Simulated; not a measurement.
# Run report: W₈HSe₁₆, geometry relaxation (part 4 of 4)

Continued. System: W₈HSe₁₆ (defect cell, 25 atoms in the cell). Method: DFT PBE+D3(BJ), scalar-relativistic, plane waves, PAW, spin-polarised; cutoff 420 eV, 3×3×2 k-mesh, Gaussian smearing of 0.01 eV, collinear spins. The structure derives from a Materials Project entry. It belongs to a series of runs on one base structure; here: H interstitial, charge +0, atoms relaxed at the host's cell.

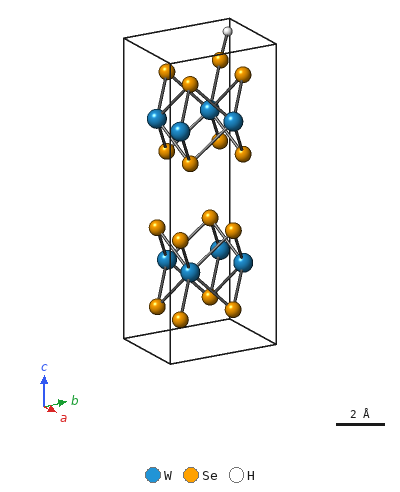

**Figure 1.** The geometry at step 13 of the log (ball-and-stick view of the cell of the calculation, seen slightly off an axis).

## Trajectory as extended XYZ, continued
```
25
Lattice="3.2790 -5.6795 0.0000 3.2790 5.6795 0.0000 0.0000 0.0000 12.7928" Properties=species:S:1:pos:R:3:forces:R:3 step=7 energy=-170622.05857
W     3.2827   -1.8836    3.2135   -0.0097   0.0203   0.0476
W     1.6418    0.9580    3.1939    0.0106   0.0125   0.0119
W     4.9249    0.9576    3.1953   -0.0264   0.0010   0.0207
W     3.2814    3.8000    3.1950    0.0195  -0.0128   0.0542
W     1.6411   -0.9353    9.6031    0.0357   0.0254  -0.0032
W     3.2840   -3.7750    9.6001    0.0005   0.0210  -0.0119
W     3.2846    1.9028    9.5822   -0.0008  -0.0525  -0.0761
W     4.9265   -0.9346    9.6002   -0.0249   0.0009  -0.0297
Se    1.6402   -0.9336    4.8863   -0.0042  -0.0113  -0.0219
Se    3.2849   -3.7800    4.8893   -0.0178   0.0204  -0.0324
Se    3.2822    1.9010    4.8821    0.0069   0.0318  -0.0232
Se    4.9246   -0.9342    4.8878    0.0032  -0.0003  -0.0253
Se    3.2864   -1.8835   11.2881   -0.0248   0.0099  -0.0301
Se    1.6433    0.9600   11.2826    0.0104  -0.0185  -0.0032
Se    4.9297    0.9532   11.2832   -0.0283   0.0375  -0.0153
Se    3.2818    3.8166   11.2866    0.0209   0.0310   0.0665
Se    1.6355   -0.9317    1.5131    0.0474  -0.0020   0.0040
Se    3.2798   -3.7696    1.5162    0.0401  -0.0229  -0.0426
Se    3.2837    1.9070    1.5077   -0.0135  -0.0300   0.0334
Se    4.9343   -0.9282    1.5112   -0.0497  -0.0090   0.0045
Se    3.2811   -1.8794    7.9131    0.0233  -0.0244   0.0226
Se    1.6417    0.9545    7.9094    0.0095   0.0130   0.0165
Se    4.9266    0.9564    7.9077   -0.0082  -0.0058   0.0207
Se    3.2856    3.8010    7.9083   -0.0188  -0.0196   0.0234
H    -0.0764   -0.3078   -0.0499   -0.0008  -0.0156  -0.0113
25
Lattice="3.2790 -5.6795 0.0000 3.2790 5.6795 0.0000 0.0000 0.0000 12.7928" Properties=species:S:1:pos:R:3:forces:R:3 step=9 energy=-170622.06531
W     3.2807   -1.8827    3.2271    0.0067   0.0134  -0.0172
W     1.6406    0.9616    3.2086    0.0029   0.0022   0.0110
W     4.9218    0.9613    3.2079   -0.0042   0.0055   0.0213
W     3.2810    3.8050    3.2093    0.0010  -0.0131   0.0127
W     1.6401   -0.9284    9.5988    0.0001   0.0038  -0.0016
W     3.2821   -3.7678    9.5954    0.0023   0.0149  -0.0071
W     3.2815    1.9042    9.5739    0.0043  -0.0263  -0.0035
W     4.9238   -0.9285    9.5975   -0.0006  -0.0049  -0.0041
Se    1.6393   -0.9299    4.8988   -0.0009  -0.0014   0.0074
Se    3.2810   -3.7765    4.9005   -0.0011  -0.0064   0.0006
Se    3.2811    1.9092    4.8935    0.0017  -0.0014   0.0040
Se    4.9225   -0.9299    4.8985    0.0022  -0.0017   0.0082
Se    3.2827   -1.8769   11.2826   -0.0060  -0.0080   0.0188
Se    1.6412    0.9664   11.2777    0.0110  -0.0064   0.0063
Se    4.9243    0.9640   11.2770   -0.0204   0.0125   0.0096
Se    3.2814    3.8454   11.2953    0.0047   0.0000   0.0244
Se    1.6432   -0.9311    1.5306   -0.0023   0.0097  -0.0146
Se    3.2810   -3.7694    1.5267    0.0046  -0.0161  -0.0198
Se    3.2812    1.9102    1.5238   -0.0031   0.0003  -0.0170
Se    4.9208   -0.9303    1.5299   -0.0083   0.0026  -0.0081
Se    3.2814   -1.8763    7.9090    0.0009   0.0007  -0.0034
Se    1.6404    0.9591    7.9035    0.0008   0.0035  -0.0025
Se    4.9234    0.9594    7.9039   -0.0019   0.0027  -0.0092
Se    3.2821    3.8039    7.9081   -0.0004   0.0013  -0.0057
H    -0.0267   -0.4306   -0.1719    0.0062   0.0125  -0.0105
25
Lattice="3.2790 -5.6795 0.0000 3.2790 5.6795 0.0000 0.0000 0.0000 12.7928" Properties=species:S:1:pos:R:3:forces:R:3 step=11 energy=-170622.06672
W     3.2801   -1.8848    3.2258   -0.0021  -0.0051   0.0012
W     1.6403    0.9592    3.2105   -0.0012  -0.0003  -0.0031
W     4.9199    0.9593    3.2104    0.0028   0.0000  -0.0017
W     3.2802    3.8017    3.2109   -0.0019   0.0029  -0.0062
W     1.6394   -0.9281    9.6011   -0.0037  -0.0015  -0.0005
W     3.2804   -3.7655    9.5980   -0.0008  -0.0045   0.0021
W     3.2802    1.9039    9.5756    0.0019  -0.0019  -0.0114
W     4.9215   -0.9283    9.6013    0.0026   0.0023   0.0036
Se    1.6390   -0.9328    4.8999   -0.0003  -0.0009   0.0009
Se    3.2800   -3.7788    4.9008    0.0012  -0.0002   0.0031
Se    3.2802    1.9072    4.8960   -0.0002  -0.0030   0.0012
Se    4.9213   -0.9328    4.8998    0.0006  -0.0009   0.0004
Se    3.2803   -1.8770   11.2877    0.0013  -0.0008  -0.0046
Se    1.6396    0.9660   11.2801    0.0012   0.0052  -0.0016
Se    4.9208    0.9665   11.2801   -0.0003   0.0017  -0.0027
Se    3.2806    3.8532   11.3040   -0.0010   0.0331   0.0370
Se    1.6431   -0.9330    1.5316   -0.0024   0.0001   0.0027
Se    3.2804   -3.7747    1.5266   -0.0032   0.0059   0.0056
Se    3.2801    1.9078    1.5241    0.0006   0.0005   0.0033
Se    4.9167   -0.9333    1.5319    0.0072   0.0021  -0.0015
Se    3.2806   -1.8757    7.9105   -0.0014   0.0022   0.0005
Se    1.6390    0.9598    7.9058   -0.0022  -0.0009   0.0004
Se    4.9217    0.9596    7.9061    0.0016   0.0006  -0.0004
Se    3.2803    3.8043    7.9114    0.0011   0.0003   0.0009
H     0.0062   -0.4123   -0.2240   -0.0014  -0.0370  -0.0294
25
Lattice="3.2790 -5.6795 0.0000 3.2790 5.6795 0.0000 0.0000 0.0000 12.7928" Properties=species:S:1:pos:R:3:forces:R:3 step=13 energy=-170622.07753 accepted=F
W     3.2822   -1.8782    3.2625   -0.0219  -0.0222   0.0124
W     1.6415    0.9692    3.2523    0.0099   0.0095  -0.0256
W     4.9212    0.9699    3.2522   -0.0098  -0.0085  -0.0126
W     3.2821    3.8124    3.2524   -0.0110  -0.0195  -0.0032
W     1.6325   -0.9242    9.5794   -0.0514  -0.0470  -0.0201
W     3.2756   -3.7598    9.5724   -0.0137  -0.0291   0.0366
W     3.2758    1.8998    9.5386   -0.0058  -0.0430  -0.1137
W     4.9189   -0.9232    9.5829    0.0679  -0.0333  -0.0318
Se    1.6423   -0.9227    4.9406    0.0045  -0.0172  -0.0517
Se    3.2817   -3.7709    4.9419   -0.0022   0.0121  -0.0425
Se    3.2813    1.9184    4.9372    0.0020   0.0004  -0.0447
Se    4.9216   -0.9230    4.9403   -0.0044  -0.0095  -0.0495
Se    3.2750   -1.8749   11.2662   -0.0062   0.0298   0.0177
Se    1.6391    0.9764   11.2541    0.0383   0.0552  -0.0164
Se    4.9080    0.9804   11.2555   -0.0051   0.0335  -0.0181
Se    3.2755    3.9002   11.3193   -0.0042  -0.4454  -0.3355
Se    1.6505   -0.9255    1.5754    0.0067   0.0077  -0.0151
Se    3.2809   -3.7692    1.5646    0.0060   0.0210  -0.0100
Se    3.2820    1.9197    1.5647   -0.0077  -0.0110   0.0069
Se    4.9102   -0.9265    1.5759    0.0265   0.0178  -0.0326
Se    3.2766   -1.8711    7.8864    0.0061   0.0449   0.0606
Se    1.6330    0.9575    7.8770    0.0160  -0.0115   0.0537
Se    4.9182    0.9582    7.8773   -0.0142  -0.0227   0.0555
Se    3.2758    3.8063    7.8891   -0.0081  -0.0013   0.0898
H     0.0503   -0.6078   -0.4525   -0.0181   0.4894   0.4899
25
Lattice="3.2790 -5.6795 0.0000 3.2790 5.6795 0.0000 0.0000 0.0000 12.7928" Properties=species:S:1:pos:R:3:forces:R:3 step=15 energy=-170622.09110 accepted=F
W     3.2772   -1.8861    3.2321   -0.0156  -0.0162   0.0147
W     1.6376    0.9641    3.2209    0.0087  -0.0140  -0.0086
W     4.9165    0.9643    3.2207    0.0069  -0.0124  -0.0034
W     3.2772    3.8011    3.2218    0.0009   0.0523  -0.0142
W     1.6089   -0.9280    9.6144    0.3955   0.0350  -0.1013
W     3.2833   -3.7483    9.5998    0.0014  -0.0697  -0.0190
W     3.2833    1.8918    9.5596    0.0001   0.1059   0.0090
W     4.9584   -0.9287    9.6134   -0.3905   0.0411  -0.0715
Se    1.6381   -0.9302    4.9078   -0.0101  -0.0112  -0.0051
Se    3.2772   -3.7779    4.9105    0.0003   0.0116   0.0105
Se    3.2773    1.9100    4.9068   -0.0013  -0.0029   0.0036
Se    4.9165   -0.9301    4.9078    0.0093  -0.0103  -0.0036
Se    3.2839   -1.8585   11.2899    0.0015  -0.0050  -0.0479
Se    1.6459    0.9850   11.2769    0.0050   0.0191  -0.0133
Se    4.9210    0.9848   11.2766   -0.0064   0.0122  -0.0152
Se    3.2852    3.9024   11.3676   -0.0199  -0.3135  -0.1017
Se    1.6474   -0.9317    1.5456   -0.0012  -0.0078   0.0252
Se    3.2780   -3.7754    1.5313   -0.0106   0.0209   0.0364
Se    3.2773    1.9126    1.5319   -0.0016  -0.0211   0.0352
Se    4.9045   -0.9324    1.5477    0.0289   0.0023  -0.0082
Se    3.2836   -1.8505    7.9259   -0.0038  -0.0322   0.0345
Se    1.6355    0.9500    7.9051   -0.0348   0.0299   0.0136
Se    4.9311    0.9498    7.9053    0.0335   0.0315   0.0106
Se    3.2834    3.7959    7.9120    0.0054  -0.0546  -0.0563
H     0.0033   -0.5423   -0.4255   -0.0016   0.2094   0.2754
25
Lattice="3.2790 -5.6795 0.0000 3.2790 5.6795 0.0000 0.0000 0.0000 12.7928" Properties=species:S:1:pos:R:3:forces:R:3 step=17 energy=-170622.11394
W     3.2808   -1.8864    3.2389   -0.0012   0.0008   0.0013
W     1.6404    0.9623    3.2252    0.0007  -0.0006  -0.0004
W     4.9209    0.9623    3.2252    0.0000  -0.0003   0.0004
W     3.2807    3.8037    3.2252   -0.0003   0.0025  -0.0043
W     1.6314   -0.9216    9.5996    0.0059  -0.0011   0.0088
W     3.2801   -3.7548    9.5914    0.0002  -0.0003   0.0065
W     3.2800    1.9064    9.5557   -0.0010  -0.0018   0.0092
W     4.9290   -0.9214    9.5999   -0.0058  -0.0016   0.0051
Se    1.6407   -0.9311    4.9126   -0.0012  -0.0020   0.0003
Se    3.2807   -3.7784    4.9157   -0.0004  -0.0005  -0.0014
Se    3.2806    1.9102    4.9094    0.0000   0.0000   0.0021
Se    4.9208   -0.9311    4.9127    0.0012  -0.0016   0.0005
Se    3.2802   -1.8666   11.2830    0.0001   0.0014   0.0027
Se    1.6458    0.9845   11.2698   -0.0010  -0.0017  -0.0013
Se    4.9140    0.9848   11.2697    0.0029  -0.0031   0.0000
Se    3.2804    3.8961   11.3351   -0.0006  -0.0040  -0.0077
Se    1.6504   -0.9322    1.5496    0.0000   0.0003  -0.0049
Se    3.2806   -3.7739    1.5383    0.0005  -0.0004  -0.0008
Se    3.2807    1.9106    1.5389   -0.0004   0.0028  -0.0004
Se    4.9110   -0.9320    1.5495    0.0003  -0.0007  -0.0047
Se    3.2803   -1.8623    7.9092    0.0000   0.0024   0.0021
Se    1.6367    0.9605    7.8975    0.0008  -0.0003  -0.0035
Se    4.9234    0.9607    7.8975   -0.0003  -0.0012  -0.0033
Se    3.2801    3.8098    7.9065   -0.0002   0.0015   0.0019
H     0.0019   -0.5685   -0.3500   -0.0003   0.0093  -0.0082
```

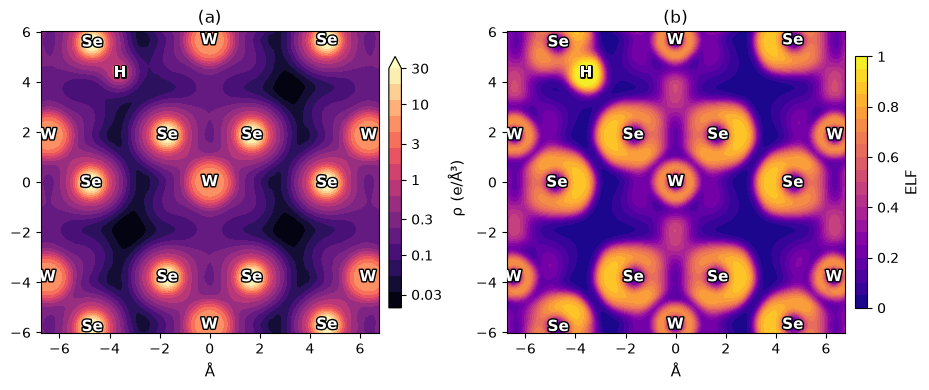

**Figure 2.** (a) valence pseudo-density; (b) ELF on the (110) plane of the calculation cell. The section cuts through W, Se and H sites. Se–H (1.64 Å): the density is about 1.1 e/Å³ at the midpoint, with its minimum of 0.85 e/Å³ about 1.1 Å from Se; the ELF climbs to about 1 towards the hydrogen, as it does in any bond to H (a covalent bond by its length). W–Se (2.52 Å): the density is about 0.57 e/Å³ at the midpoint; the ELF is about 0.50 at the midpoint. W–Se (2.67 Å): ρ is about 0.4 e/Å³ halfway; the ELF is about 0.40 at the midpoint. Away from the nuclei the density in this plane falls to 0.02 e/Å³ at its lowest. The strong features right at W lie inside the PAW spheres (semicore, d or f shells) and say nothing about bonding. The plotted fields are those of the smooth pseudo-waves, so they aren't physical inside the PAW spheres.

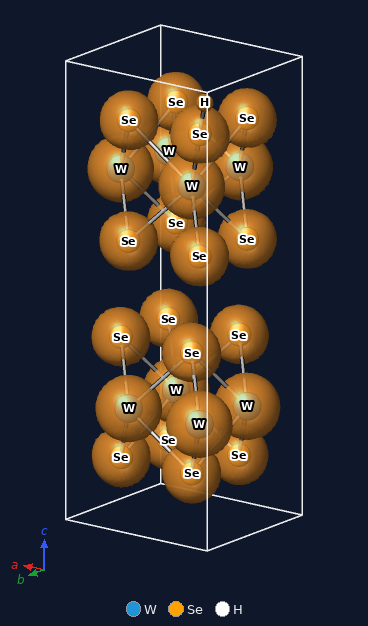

**Figure 3.** Isosurface of the valence charge density (pseudo) at 1 e/Å³ (orange), seen at an oblique angle. Sticks mark near contacts. The outline is the calculation cell. At this value the density breaks into separate islands; it holds about 70 % of the electrons treated as valence (semicore included). It is pinched off along the Se–H (1.64 Å), W–Se (2.52 Å) and W–Se (2.67 Å) contacts. On the grid the lowest density along these lines, outside the cores, is 0.85 e/Å³ (Se–H, 1.64 Å), 0.56 e/Å³ (W–Se, 2.52 Å) and 0.4 e/Å³ (W–Se, 2.67 Å).

## Summary

| quantity | value |
| --- | --- |
| outcome | converged |
| electrons treated | 369 |
| free energy | −170622.1139 eV |
| Fermi energy | 13.953 eV |
| gap on the k-point mesh | none (metallic) |
| net moment of the cell | 0.11 μB |
| integrated absolute moment | 0.13 μB |
| final volume | 476.49 Å³ |
| largest force (length of the vector) at the end | 0.012 eV/Å |
| wall time | 46 min (CPU time 3 h) |
| peak memory | 3 GiB |

## Remarks

Spin–orbit coupling is left out, which matters for W.

Hardware: 4 threads of Intel Xeon at 2.5 GHz (Skylake/Cascade Lake). The machine was shared, and the program was a development build.
